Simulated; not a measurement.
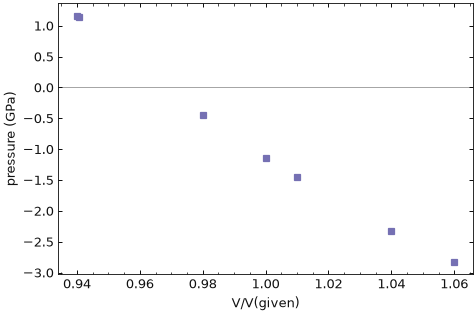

**Figure.** Pressure against V/V(given) for Mg, space group P6_3/mmc (No. 194).

V(given) is 23.24 Å³/atom.

The pressure falls from 1.165 GPa at V/V(given) 0.9400 to −2.828 GPa at 1.0600, and changes sign near 0.969. The volume at zero pressure from a fit of the pressures is 22.5 Å³/atom. The bulk modulus from that fit is 37.4 GPa.

Calculation: periodic Kohn-Sham DFT of a crystal at fixed atoms, scaled to the stated factor times the given cell; pressure positive in compression. Level: PBEsol.

- method: all-electron PAW
- relativity: scalar
- k mesh: 12×12×7
- occupations: Fermi–Dirac
- smearing width: 0.08 eV
- nucleus: Gaussian

Cell as given: a = 3.209 Å, b = 3.209 Å, c = 5.210 Å, α = 90.00°, β = 90.00°, γ = 120.00°; 2 atoms.

Limits of the calculation: no gap: field gradients move with the k mesh; the atomic fractions, and in a volume scan the shape, are frozen while scaling, which makes layered, chain and framework solids too stiff.

Run times: 7 timed runs behind this (inputs of 2 atoms) needed 1.6 to 2.7 s of wall time each (median 1.7 s), on one thread of Arm Neoverse V2. The hosts were shared with other jobs. The program was a development build.
